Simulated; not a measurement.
Ga$_{2}$AsP

Input file:

```
crystal:
  lattice:
    - [3.9763283409, 0.0, 0.0]
    - [-1.9881641705, 3.443601357, 0.0]
    - [0.0, 0.0, 19.4941968012]
  atoms:
    - { symbol: Ga, position: [0.0, 0.0, 0.0025351023] }
    - { symbol: Ga, position: [0.3333333333, 0.6666666667, 0.1640314441] }
    - { symbol: Ga, position: [0.6666666667, 0.3333333333, 0.3358684357] }
    - { symbol: Ga, position: [0.0, 0.0, 0.4973647775] }
    - { symbol: Ga, position: [0.3333333333, 0.6666666667, 0.669201769] }
    - { symbol: Ga, position: [0.6666666667, 0.3333333333, 0.8306981108] }
    - { symbol: P, position: [0.3333333333, 0.6666666667, 0.0416195334] }
    - { symbol: P, position: [0.0, 0.0, 0.3749528667] }
    - { symbol: P, position: [0.6666666667, 0.3333333333, 0.7082862] }
    - { symbol: As, position: [0.6666666667, 0.3333333333, 0.2084805968] }
    - { symbol: As, position: [0.3333333333, 0.6666666667, 0.5418139301] }
    - { symbol: As, position: [0.0, 0.0, 0.8751472635] }
basis:
  ecutwfc: 420
kpoints:
  mp_grid: { grid: [12, 12, 2] }
hamiltonian:
  xc: pbe
scf:
  occupations: { method: gaussian, width: 0.02 }
output:
  forces: true
  stress: true
  eigenvalues: true
  write_density: true
  write_potential: true
  elf: true
  volumetric_format: npy
```

Command:

```sh
dft run input.yaml --threads 1 --pin off --max-ram 2560MiB --backend cpu --events-out ev --progress --plain --runs-dir out
```

Below, planes, directions and counts refer to the conventional cell (a = 3.98 Å, b = 3.98 Å, c = 19.49 Å, α = 90.00°, β = 90.00°, γ = 120.00°).

Space group R3m; a structure from a database of computed crystals, not necessarily the ambient phase.

The calculation used an electronic-structure code, DFT PBE, scalar-relativistic, plane waves, PAW.

**What will maps of the valence pseudo-density and electron localisation function show?**

Ga–P (2.39 Å): the density is about 0.52 e/Å³ at the midpoint; the ELF peaks at about 0.90 in the valence shell of P, 0.7 Å from its nucleus, and is about 0.75 at the midpoint.
Ga–As (2.45 Å): ρ at the midpoint is about 0.49 e/Å³; the ELF peaks at about 0.80 between the atoms (a covalent bond).

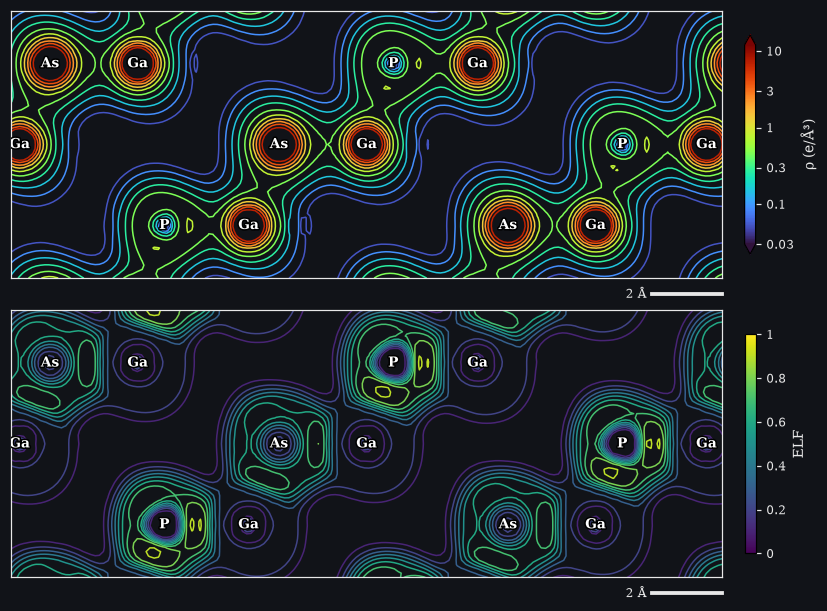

Computed valence pseudo-density and electron localisation function on the (110) plane of the conventional cell, in this order. 

The density is the valence pseudo-density of a PAW calculation; it isn't the true density close to the nuclei.

A run of the PBE single point behind this (12 atoms in its input) needed 95 s of wall time on one thread of AMD EPYC 7R43 (Zen 3), with a peak memory of 0.91 GiB. The host was shared, and the program was a development build.
